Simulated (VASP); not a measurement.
Optical-spectrum calculation of GaSe (part 3 of 4)

Continued. System: GaSe (P6₃/mmc, 8 atoms in the cell). Method: Kohn-Sham DFT of a periodic cell, PBE, VASP PAW PBE potentials, recommended, no spin polarisation (VASP 6.6.1); cutoff 520 eV, 12×12×2 k-mesh, Gaussian smearing of 0.03 eV. The structure derives from an entry of the Crystallography Open Database.

Geometry of the input (Å; fractional positions):
```
3.7710  -0.0000  0.0000
-1.8855  3.2658  -0.0000
0.0000  0.0000  15.9667
Ga 0.3333  0.6667  0.1735
Ga 0.6667  0.3333  0.6735
Ga 0.3333  0.6667  0.3265
Ga 0.6667  0.3333  0.8265
Se 0.3333  0.6667  0.5995
Se 0.6667  0.3333  0.0995
Se 0.3333  0.6667  0.9005
Se 0.6667  0.3333  0.4005
```

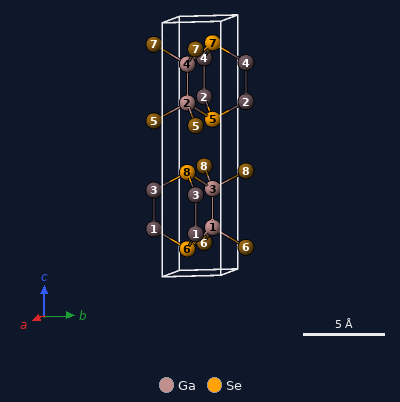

Fig. 1: The structure (ball-and-stick view of the cell of the calculation, seen slightly off an axis; neighbours outside the cell are drawn fainter; atoms are numbered from 1 in the order of the input).

**Parts of OUTCAR, continued**
```
    18.43404     0.24138     0.24138     0.21481    -0.00000    -0.00000    -0.00000
    18.85299     0.23858     0.23858     0.17157    -0.00000    -0.00000    -0.00000
    19.27195     0.24407     0.24407     0.13372    -0.00000     0.00000     0.00000
    19.69090     0.19966     0.19966     0.11324    -0.00000     0.00000     0.00000
    20.10986     0.20842     0.20842     0.16622    -0.00000     0.00000     0.00000
    20.52881     0.28810     0.28810     0.19261    -0.00000     0.00000    -0.00000
    20.94777     0.33390     0.33390     0.27054    -0.00000    -0.00000     0.00000
    21.36672     0.32768     0.32768     0.31063    -0.00000    -0.00000    -0.00000
    21.78568     0.32996     0.32996     0.30956    -0.00000    -0.00000    -0.00000
    22.20464     0.33863     0.33863     0.33653    -0.00000     0.00000     0.00000
    22.62359     0.36979     0.36979     0.39298    -0.00000     0.00000     0.00000
    23.04255     0.42458     0.42458     0.41674    -0.00000     0.00000     0.00000
    23.46150     0.44137     0.44137     0.43667    -0.00000    -0.00000    -0.00000
    23.88046     0.48267     0.48267     0.46148    -0.00000     0.00000    -0.00000
    24.29941     0.49396     0.49396     0.48046    -0.00000     0.00000     0.00000
    24.71837     0.51416     0.51416     0.49114    -0.00000    -0.00000     0.00000
    25.13732     0.53444     0.53444     0.52974    -0.00000    -0.00000     0.00000
    25.55628     0.55945     0.55945     0.54684    -0.00000    -0.00000     0.00000
    25.97523     0.57133     0.57133     0.54773    -0.00000    -0.00000    -0.00000
    26.39419     0.57584     0.57584     0.57458    -0.00000    -0.00000     0.00000
    26.81315     0.58970     0.58970     0.59581    -0.00000     0.00000     0.00000
    27.23210     0.60711     0.60711     0.60856    -0.00000    -0.00000     0.00000
    27.65106     0.61791     0.61791     0.61885    -0.00000    -0.00000     0.00000
    28.07001     0.62760     0.62760     0.62884    -0.00000    -0.00000     0.00000
    28.48897     0.64958     0.64958     0.65606    -0.00000    -0.00000     0.00000
    28.90792     0.65560     0.65560     0.66017    -0.00000    -0.00000     0.00000
    29.32688     0.66847     0.66847     0.66005    -0.00000    -0.00000     0.00000
    29.74583     0.66901     0.66901     0.66564    -0.00000     0.00000     0.00000
    30.16479     0.67275     0.67275     0.66572    -0.00000     0.00000     0.00000
    30.58374     0.68835     0.68835     0.68060    -0.00000     0.00000     0.00000
    31.00270     0.68723     0.68723     0.68188    -0.00000     0.00000     0.00000
    31.42165     0.69856     0.69856     0.68358    -0.00000     0.00000    -0.00000
    31.84061     0.68613     0.68613     0.68547    -0.00000     0.00000    -0.00000
    32.25957     0.70349     0.70349     0.69356    -0.00000     0.00000    -0.00000
    32.67852     0.69723     0.69723     0.70189    -0.00000     0.00000     0.00000
    33.09748     0.70357     0.70357     0.70511    -0.00000     0.00000    -0.00000
    33.51643     0.70345     0.70345     0.69985    -0.00000    -0.00000     0.00000
    33.93539     0.70802     0.70802     0.70978    -0.00000    -0.00000     0.00000
    34.35434     0.72110     0.72110     0.72133    -0.00000     0.00000    -0.00000
    34.77330     0.73406     0.73406     0.73278    -0.00000    -0.00000    -0.00000
    35.19225     0.74626     0.74626     0.74530    -0.00000    -0.00000    -0.00000
    35.61121     0.75603     0.75603     0.75509    -0.00000    -0.00000    -0.00000
    36.03016     0.76445     0.76445     0.76354    -0.00000    -0.00000    -0.00000
    36.44912     0.77202     0.77202     0.77115    -0.00000    -0.00000    -0.00000
    36.86807     0.77896     0.77896     0.77813    -0.00000    -0.00000    -0.00000
    37.28703     0.78541     0.78541     0.78461    -0.00000    -0.00000    -0.00000
    37.70599     0.79144     0.79144     0.79068    -0.00000    -0.00000    -0.00000
    38.12494     0.79712     0.79712     0.79640    -0.00000    -0.00000    -0.00000
    38.54390     0.80249     0.80249     0.80181    -0.00000    -0.00000    -0.00000
    38.96285     0.80759     0.80759     0.80695    -0.00000    -0.00000    -0.00000
    39.38181     0.81244     0.81244     0.81184    -0.00000    -0.00000    -0.00000
    39.80076     0.81707     0.81707     0.81650    -0.00000    -0.00000    -0.00000
    40.21972     0.82150     0.82150     0.82097    -0.00000    -0.00000    -0.00000
    40.63867     0.82574     0.82574     0.82524    -0.00000    -0.00000    -0.00000
    41.05763     0.82981     0.82981     0.82934    -0.00000    -0.00000    -0.00000
    41.47658     0.83371     0.83371     0.83327    -0.00000    -0.00000    -0.00000

  frequency dependent IMAGINARY DIELECTRIC FUNCTION (independent particle, no local field effects) current-current
     E(ev)      X         Y         Z        XY        YZ        ZX
  --------------------------------------------------------------------------------------------------------------
     0.00000    37.48007    37.48007    41.65203     0.00000     0.00000     0.00000
     0.41896     3.81714     3.81714     4.51891     0.00000     0.00000     0.00000
     0.83791     2.02255     2.02255     5.06001     0.00000     0.00000     0.00000
     1.25687     1.50277     1.50277     2.53076     0.00000     0.00000     0.00000
     1.67582     1.38649     1.38649     2.37358     0.00000     0.00000     0.00000
     2.09478     2.07395     2.07395     2.08639     0.00000     0.00000     0.00000
     2.51373     2.51840     2.51840     3.88279     0.00000     0.00000     0.00000
     2.93269     4.53387     4.53387     9.52414     0.00000     0.00000     0.00000
     3.35164     6.04533     6.04533    10.25698     0.00000     0.00000     0.00000
     3.77060    13.69386    13.69386    12.49176     0.00000     0.00000     0.00000
     4.18955    22.39298    22.39298    11.53377     0.00000     0.00000     0.00000
     4.60851    19.36561    19.36561     6.31090     0.00000     0.00000     0.00000
     5.02746    11.47642    11.47642     5.44120     0.00000     0.00000     0.00000
     5.44642     8.46044     8.46044    10.09854     0.00000     0.00000     0.00000
     5.86538     7.71085     7.71085     9.76269     0.00000     0.00000     0.00000
     6.28433     8.27893     8.27893     9.24111     0.00000     0.00000     0.00000
     6.70329     8.30070     8.30070     7.21973     0.00000     0.00000     0.00000
     7.12224     5.33946     5.33946     6.03771     0.00000     0.00000     0.00000
     7.54120     3.75722     3.75722     3.15747     0.00000     0.00000     0.00000
     7.96015     3.46097     3.46097     2.54901     0.00000     0.00000     0.00000
     8.37911     2.36528     2.36528     2.38118     0.00000     0.00000     0.00000
     8.79806     2.16351     2.16351     2.67413     0.00000     0.00000     0.00000
     9.21702     2.24704     2.24704     2.97613     0.00000     0.00000     0.00000
     9.63597     1.66900     1.66900     2.70645     0.00000     0.00000     0.00000
    10.05493     1.57104     1.57104     2.38436     0.00000     0.00000     0.00000
    10.47388     1.57059     1.57059     1.71496     0.00000     0.00000     0.00000
    10.89284     1.24128     1.24128     1.54606     0.00000     0.00000     0.00000
    11.31180     1.04198     1.04198     1.56694     0.00000     0.00000     0.00000
    11.73075     0.92093     0.92093     1.21602     0.00000     0.00000     0.00000
    12.14971     0.76404     0.76404     1.11943     0.00000     0.00000     0.00000
    12.56866     0.61221     0.61221     1.08161     0.00000     0.00000     0.00000
    12.98762     0.60466     0.60466     0.76621     0.00000     0.00000     0.00000
    13.40657     0.52836     0.52836     0.83263     0.00000     0.00000     0.00000
    13.82553     0.47789     0.47789     0.61348     0.00000     0.00000     0.00000
    14.24448     0.41658     0.41658     0.56249     0.00000     0.00000     0.00000
    14.66344     0.42318     0.42318     0.55293     0.00000     0.00000     0.00000
    15.08239     0.41717     0.41717     0.46225     0.00000     0.00000     0.00000
    15.50135     0.36732     0.36732     0.41716     0.00000     0.00000     0.00000
    15.92030     0.33833     0.33833     0.43970     0.00000     0.00000     0.00000
    16.33926     0.32795     0.32795     0.40153     0.00000     0.00000     0.00000
    16.75822     0.33675     0.33675     0.41064     0.00000     0.00000     0.00000
    17.17717     0.35450     0.35450     0.43935     0.00000     0.00000     0.00000
    17.59613     0.32041     0.32041     0.40159     0.00000     0.00000     0.00000
    18.01508     0.24562     0.24562     0.27623     0.00000     0.00000     0.00000
    18.43404     0.28296     0.28296     0.37913     0.00000    -0.00000    -0.00000
    18.85299     0.31115     0.31115     0.41289     0.00000    -0.00000    -0.00000
    19.27195     0.30039     0.30039     0.39387     0.00000     0.00000    -0.00000
    19.69090     0.30335     0.30335     0.27891     0.00000    -0.00000     0.00000
    20.10986     0.20648     0.20648     0.24837     0.00000    -0.00000    -0.00000
    20.52881     0.17063     0.17063     0.18206     0.00000    -0.00000     0.00000
    20.94777     0.18455     0.18455     0.15226     0.00000    -0.00000     0.00000
    21.36672     0.19085     0.19085     0.14208     0.00000    -0.00000    -0.00000
    21.78568     0.16324     0.16324     0.15189     0.00000    -0.00000    -0.00000
    22.20464     0.15046     0.15046     0.10732     0.00000    -0.00000    -0.00000
    22.62359     0.09425     0.09425     0.09004     0.00000    -0.00000     0.00000
    23.04255     0.08713     0.08713     0.10035     0.00000     0.00000     0.00000
    23.46150     0.08409     0.08409     0.09443     0.00000     0.00000    -0.00000
    23.88046     0.07526     0.07526     0.08677     0.00000     0.00000     0.00000
    24.29941     0.07845     0.07845     0.09743     0.00000    -0.00000     0.00000
    24.71837     0.06635     0.06635     0.06352     0.00000    -0.00000    -0.00000
    25.13732     0.07045     0.07045     0.06448     0.00000     0.00000    -0.00000
    25.55628     0.05956     0.05956     0.06352     0.00000     0.00000    -0.00000
    25.97523     0.08078     0.08078     0.07075     0.00000    -0.00000    -0.00000
    26.39419     0.06776     0.06776     0.04871     0.00000     0.00000    -0.00000
    26.81315     0.05878     0.05878     0.05497     0.00000    -0.00000     0.00000
    27.23210     0.05796     0.05796     0.05859     0.00000     0.00000    -0.00000
    27.65106     0.05559     0.05559     0.06042     0.00000     0.00000    -0.00000
    28.07001     0.04989     0.04989     0.05327     0.00000     0.00000    -0.00000
    28.48897     0.05109     0.05109     0.05701     0.00000     0.00000     0.00000
    28.90792     0.05561     0.05561     0.06215     0.00000     0.00000     0.00000
    29.32688     0.05580     0.05580     0.07686     0.00000     0.00000     0.00000
    29.74583     0.05839     0.05839     0.06261     0.00000     0.00000     0.00000
    30.16479     0.05721     0.05721     0.05537     0.00000     0.00000     0.00000
    30.58374     0.05579     0.05579     0.06193     0.00000     0.00000     0.00000
    31.00270     0.05585     0.05585     0.05136     0.00000    -0.00000     0.00000
    31.42165     0.05910     0.05910     0.05716     0.00000     0.00000     0.00000
    31.84061     0.05443     0.05443     0.04931     0.00000     0.00000     0.00000
    32.25957     0.04326     0.04326     0.03688     0.00000     0.00000    -0.00000
    32.67852     0.04689     0.04689     0.03891     0.00000    -0.00000     0.00000
    33.09748     0.03817     0.03817     0.04039     0.00000    -0.00000     0.00000
    33.51643     0.03317     0.03317     0.03028     0.00000    -0.00000    -0.00000
    33.93539     0.01635     0.01635     0.01507     0.00000     0.00000    -0.00000
    34.35434     0.00946     0.00946     0.01020     0.00000    -0.00000     0.00000
    34.77330     0.00257     0.00257     0.00257     0.00000    -0.00000    -0.00000
    35.19225     0.00114     0.00114     0.00113     0.00000    -0.00000    -0.00000
    35.61121     0.00078     0.00078     0.00078     0.00000    -0.00000    -0.00000
    36.03016     0.00059     0.00059     0.00059     0.00000    -0.00000    -0.00000
    36.44912     0.00048     0.00048     0.00048     0.00000    -0.00000    -0.00000
    36.86807     0.00039     0.00039     0.00040     0.00000    -0.00000    -0.00000
    37.28703     0.00034     0.00034     0.00034     0.00000    -0.00000    -0.00000
    37.70599     0.00029     0.00029     0.00029     0.00000    -0.00000    -0.00000
    38.12494     0.00025     0.00025     0.00026     0.00000    -0.00000    -0.00000
    38.54390     0.00022     0.00022     0.00023     0.00000    -0.00000    -0.00000
    38.96285     0.00020     0.00020     0.00020     0.00000    -0.00000    -0.00000
    39.38181     0.00018     0.00018     0.00018     0.00000    -0.00000    -0.00000
    39.80076     0.00016     0.00016     0.00017     0.00000    -0.00000    -0.00000
    40.21972     0.00015     0.00015     0.00015     0.00000    -0.00000    -0.00000
    40.63867     0.00013     0.00013     0.00014     0.00000    -0.00000    -0.00000
    41.05763     0.00012     0.00012     0.00013     0.00000    -0.00000    -0.00000
    41.47658     0.00011     0.00011     0.00012     0.00000    -0.00000    -0.00000

  frequency dependent      REAL DIELECTRIC FUNCTION (independent particle, no local field effects) current-current
     E(ev)        X           Y           Z          XY          YZ          ZX
  --------------------------------------------------------------------------------------------------------------
     0.00000     8.83416     8.83416     9.65563     0.00000    -0.00000     0.00000
     0.41896     8.90552     8.90552     9.95170     0.00000    -0.00000     0.00000
     0.83791     9.13395     9.13395     9.31944     0.00000    -0.00000     0.00000
     1.25687     9.56454     9.56454    10.39836     0.00000    -0.00000     0.00000
     1.67582    10.33498    10.33498     7.77099     0.00000    -0.00000     0.00000
     2.09478    10.79954    10.79954    11.13961     0.00000    -0.00000     0.00000
     2.51373    13.28220    13.28220    11.73784     0.00000    -0.00000     0.00000
     2.93269    13.78025    13.78025    14.45389     0.00000    -0.00000     0.00000
     3.35164    14.98359    14.98359     9.66500     0.00000    -0.00000     0.00000
     3.77060    17.18463    17.18463     1.16571     0.00000    -0.00000     0.00000
     4.18955     7.02494     7.02494     3.52510     0.00000    -0.00000     0.00000
     4.60851    -0.00033    -0.00033    -0.42255    -0.00000    -0.00000     0.00000
     5.02746    -4.60441    -4.60441     3.85979    -0.00000    -0.00000     0.00000
     5.44642    -1.57996    -1.57996     3.82878    -0.00000    -0.00000     0.00000
     5.86538    -1.71051    -1.71051     1.32979    -0.00000    -0.00000     0.00000
     6.28433    -0.22203    -0.22203    -1.79332    -0.00000    -0.00000     0.00000
     6.70329    -4.30998    -4.30998    -3.09402    -0.00000    -0.00000     0.00000
     7.12224    -4.83791    -4.83791    -4.01800    -0.00000    -0.00000     0.00000
     7.54120    -3.60617    -3.60617    -3.49203    -0.00000    -0.00000     0.00000
     7.96015    -2.81008    -2.81008    -1.65062    -0.00000    -0.00000     0.00000
     8.37911    -3.18474    -3.18474    -1.03040    -0.00000    -0.00000     0.00000
     8.79806    -2.35309    -2.35309    -0.81362    -0.00000    -0.00000     0.00000
     9.21702    -2.16979    -2.16979    -0.99389    -0.00000    -0.00000     0.00000
     9.63597    -2.02706    -2.02706    -1.32591    -0.00000    -0.00000     0.00000
    10.05493    -1.59906    -1.59906    -1.68521    -0.00000    -0.00000     0.00000
    10.47388    -1.49763    -1.49763    -1.55794    -0.00000    -0.00000     0.00000
    10.89284    -1.49631    -1.49631    -0.93746    -0.00000    -0.00000     0.00000
    11.31180    -1.30759    -1.30759    -1.25128    -0.00000    -0.00000     0.00000
    11.73075    -1.07720    -1.07720    -1.08868    -0.00000    -0.00000     0.00000
    12.14971    -0.97409    -0.97409    -0.86333    -0.00000    -0.00000     0.00000
    12.56866    -0.85339    -0.85339    -0.94885    -0.00000    -0.00000     0.00000
    12.98762    -0.68527    -0.68527    -0.58545    -0.00000    -0.00000     0.00000
    13.40657    -0.55391    -0.55391    -0.68960    -0.00000    -0.00000     0.00000
    13.82553    -0.46420    -0.46420    -0.59409    -0.00000    -0.00000     0.00000
    14.24448    -0.29300    -0.29300    -0.34936    -0.00000    -0.00000     0.00000
    14.66344    -0.24856    -0.24856    -0.38069    -0.00000    -0.00000     0.00000
    15.08239    -0.18948    -0.18948    -0.30879    -0.00000    -0.00000     0.00000
    15.50135    -0.11417    -0.11417    -0.13956    -0.00000    -0.00000     0.00000
    15.92030    -0.09642    -0.09642    -0.05888    -0.00000    -0.00000     0.00000
    16.33926     0.00923     0.00923    -0.03305    -0.00000    -0.00000     0.00000
    16.75822     0.06574     0.06574     0.05985    -0.00000    -0.00000     0.00000
    17.17717     0.09197     0.09197     0.03304    -0.00000    -0.00000     0.00000
    17.59613     0.09970     0.09970     0.05401    -0.00000    -0.00000     0.00000
    18.01508     0.16672     0.16672     0.12382    -0.00000    -0.00000    -0.00000
    18.43404     0.23845     0.23845     0.21086    -0.00000    -0.00000    -0.00000
    18.85299     0.23543     0.23543     0.16733    -0.00000    -0.00000    -0.00000
    19.27195     0.24109     0.24109     0.12977    -0.00000    -0.00000     0.00000
    19.69090     0.19670     0.19670     0.11055    -0.00000    -0.00000     0.00000
    20.10986     0.20649     0.20649     0.16388    -0.00000    -0.00000     0.00000
    20.52881     0.28657     0.28657     0.19098    -0.00000    -0.00000     0.00000
    20.94777     0.33226     0.33226     0.26923    -0.00000    -0.00000    -0.00000
    21.36672     0.32601     0.32601     0.30945    -0.00000     0.00000    -0.00000
    21.78568     0.32858     0.32858     0.30830    -0.00000     0.00000     0.00000
    22.20464     0.33738     0.33738     0.33570    -0.00000     0.00000    -0.00000
    22.62359     0.36907     0.36907     0.39231    -0.00000     0.00000     0.00000
    23.04255     0.42394     0.42394     0.41599    -0.00000     0.00000    -0.00000
    23.46150     0.44076     0.44076     0.43599    -0.00000     0.00000     0.00000
    23.88046     0.48214     0.48214     0.46087    -0.00000     0.00000     0.00000
    24.29941     0.49342     0.49342     0.47977    -0.00000     0.00000    -0.00000
    24.71837     0.51372     0.51372     0.49074    -0.00000     0.00000    -0.00000
    25.13732     0.53397     0.53397     0.52934    -0.00000     0.00000    -0.00000
    25.55628     0.55908     0.55908     0.54646    -0.00000    -0.00000    -0.00000
    25.97523     0.57080     0.57080     0.54729    -0.00000     0.00000    -0.00000
    26.39419     0.57542     0.57542     0.57431    -0.00000     0.00000    -0.00000
    26.81315     0.58935     0.58935     0.59550    -0.00000     0.00000    -0.00000
    27.23210     0.60677     0.60677     0.60822    -0.00000     0.00000    -0.00000
    27.65106     0.61759     0.61759     0.61851    -0.00000     0.00000    -0.00000
    28.07001     0.62733     0.62733     0.62855    -0.00000     0.00000    -0.00000
    28.48897     0.64930     0.64930     0.65575    -0.00000     0.00000    -0.00000
    28.90792     0.65530     0.65530     0.65982    -0.00000    -0.00000    -0.00000
    29.32688     0.66816     0.66816     0.65961    -0.00000    -0.00000    -0.00000
    29.74583     0.66869     0.66869     0.66530    -0.00000    -0.00000    -0.00000
    30.16479     0.67244     0.67244     0.66544    -0.00000    -0.00000    -0.00000
    30.58374     0.68805     0.68805     0.68027    -0.00000    -0.00000    -0.00000
    31.00270     0.68693     0.68693     0.68162    -0.00000    -0.00000    -0.00000
    31.42165     0.69825     0.69825     0.68329    -0.00000    -0.00000    -0.00000
```

The VASP run behind this (8 atoms in its input) took 2.9 min on 4 MPI ranks of Intel Xeon Platinum 8375C (Ice Lake). The command was `mpirun -np 4 vasp_std > vasp.out`. The host was shared with other jobs, which can slow a run.
